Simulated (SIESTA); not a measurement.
**BaTiO3: 7 runs along one coordinate**

System: BaTiO3 (5 atoms in the cell).
Method: Kohn-Sham DFT of a periodic cell, LDA, PseudoDojo 0.4 standard, converted to PSML, no spin polarisation (SIESTA 5.4.2).

The 7 runs differ only in the geometry, by an even scaling of the cell at fixed fractional positions. The structure derives from an entry of the Crystallography Open Database.

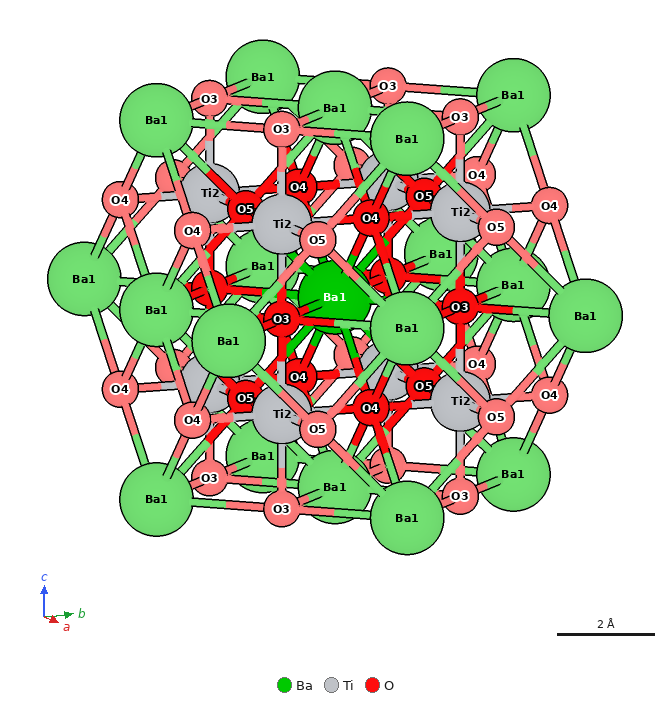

Figure 1. The structure of run 4 (ball-and-stick view of the cell of the calculation, seen slightly off an axis; neighbours outside the cell are drawn fainter; atoms are numbered from 1 in the order of the input). An atom can appear more than once, as a periodic image.

## Input of run 4
```
SystemName                      BaTiO3
SystemLabel                     BaTiO3
NumberOfSpecies                 3
NumberOfAtoms                   5
%block ChemicalSpeciesLabel
  1  56 Ba
  2  22 Ti
  3   8 O
%endblock ChemicalSpeciesLabel

LatticeConstant                 1.0 Ang
%block LatticeVectors
     4.0060000000     0.0000000000     0.0000000000
     0.0000000000     4.0060000000     0.0000000000
     0.0000000000     0.0000000000     4.0060000000
%endblock LatticeVectors
AtomicCoordinatesFormat         Fractional
%block AtomicCoordinatesAndAtomicSpecies
     0.5000000000     0.5000000000     0.5000000000  1  Ba
     0.0000000000     0.0000000000     0.0000000000  2  Ti
     0.0000000000     0.0000000000     0.5000000000  3  O
     0.0000000000     0.5000000000     0.0000000000  3  O
     0.5000000000     0.0000000000     0.0000000000  3  O
%endblock AtomicCoordinatesAndAtomicSpecies

%block kgrid.MonkhorstPack
    5   0   0  0.0
    0   5   0  0.0
    0   0   5  0.0
%endblock kgrid.MonkhorstPack
XC.Functional                   LDA
XC.Authors                      PW92
PAO.BasisSize                   DZP
PAO.EnergyShift                 0.003 Ry
Mesh.Cutoff                     800 Ry
OccupationFunction              FD
ElectronicTemperature           0.05 eV
MaxSCFIterations                120
SCF.MustConverge                false
SCF.Mixer.Method                Pulay
SCF.Mixer.Weight                0.25
SCF.Mixer.History               8
SCF.DM.Tolerance                5.0e-05
SCF.H.Tolerance                 1.0e-03 eV
WriteForces                     true
Charge.Mulliken                 end
%block PAO.Basis
  Ba 5
  n=5 0 2
    4.404 0.000
  n=6 0 2
    9.500 0.000
  n=5 1 2
    5.254 0.000
  n=6 1 1
    9.500
  n=5 2 1
    7.000
  Ti 5
  n=3 0 2
    3.157 0.000
  n=4 0 2
    8.686 0.000
  n=3 1 2
    3.575 0.000
  n=4 1 1
    8.686
  n=3 2 2
    6.229 0.000
%endblock PAO.Basis
```

Command:
```bash
siesta < BaTiO3.fdf > BaTiO3.out 2>&1
```

Run 6 differs from it as follows:
```diff
-     4.0060000000     0.0000000000     0.0000000000
-     0.0000000000     4.0060000000     0.0000000000
-     0.0000000000     0.0000000000     4.0060000000
+     4.0587165717     0.0000000000     0.0000000000
+     0.0000000000     4.0587165717     0.0000000000
+     0.0000000000     0.0000000000     4.0587165717
```

## Results, with one run withheld

| run | volume per atom (Å³) | free energy per atom, from the lowest run given (meV) | pressure (GPa) | gap on the mesh (eV) |
| --- | --- | --- | --- | --- |
| 1 | 12.086 | 3.78 | 4.52 | 1.77 |
| 2 | 12.343 | 0.00 | 0.27 | 1.76 |
| 3 | 12.601 | 2.82 | −3.68 | 1.75 |
| 4 | 12.858 | 11.51 | −7.10 | 1.73 |
| 5 | 13.115 | 25.43 | −10.21 | 1.69 |
| 6 | 13.372 | ? | ? | ? |
| 7 | 13.629 | 66.51 | −15.25 | 1.61 |

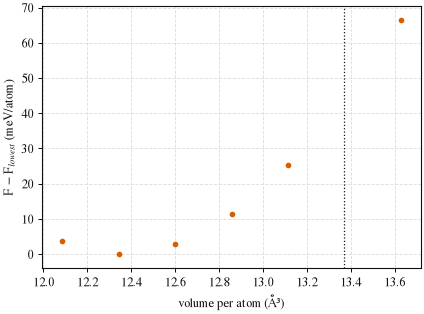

Figure 2. Free energy per atom of the runs given; the dotted line marks run 6.

What should run 6 give?

A cubic polynomial in V^(−2/3) (the Birch–Murnaghan form), fitted to the 6 runs given, misses them by at most 0.01 meV per atom. With x = V^(−2/3) − 0.18318 Å⁻², it reads F = 7.38 − 3767.7 x + 4.7552e+05 x² + 1.0073e+06 x³ (meV per atom). At run 6 it gives 43.92 meV per atom, and the run itself gives 43.97. The slope of the fit gives a pressure −dF/dV of −12.86 GPa there, and the run prints −12.80 GPa. The two needn't agree exactly: the fit is approximate, and the printed stress carries an error of its own. The fit has its minimum at 12.357 Å³ per atom, where V d²F/dV² gives 197 GPa: the bulk modulus at this level, since symmetry fixes the shape and the positions. The gap on the mesh goes, without turning, from 1.77 eV in run 1 to 1.61 eV in run 7; run 6 has 1.65 eV. These are gaps of this functional on this mesh, which can miss the band edges; they aren't the measured gap.

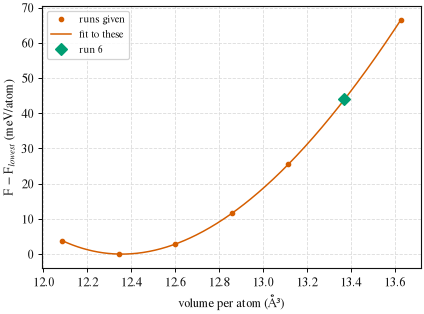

Figure 3. The fit and the withheld run.

## Some lines of the output (run 6)
```
[...]
outcell: Cell volume (Ang**3)        :     66.8600
stepf: Fermi-Dirac step function
siesta: Etot    =     -3722.857470
siesta: FreeEng =     -3722.857470
        iscf     Eharris(eV)        E_KS(eV)     FreeEng(eV)     dDmax    Ef(eV) dHmax(eV)
siesta: E_KS(eV) =            -3737.5617
siesta: E_KS - E_eggbox =     -3737.5617
siesta: Etot    =     -3737.561720
siesta: FreeEng =     -3737.561720
siesta:         Fermi =      -8.342771
siesta: Cell volume =         66.859970 Ang**3
    Orbital volume contribution        =           4.455474 eV
```

Notes: Points of doubt noted for this run: mulliken charges of long orbitals. With a small basis of atomic orbitals these values can differ much from converged plane-wave results.

Run times: 7 timed runs behind this (LDA single point; inputs of 5 atoms) needed 85 s to 1.8 min of wall time each (median 92 s), on one thread of Arm Neoverse V2. Launch command of the longest: `siesta BaTiO3.fdf > BaTiO3.out 2>&1`. The hosts were shared with other jobs.
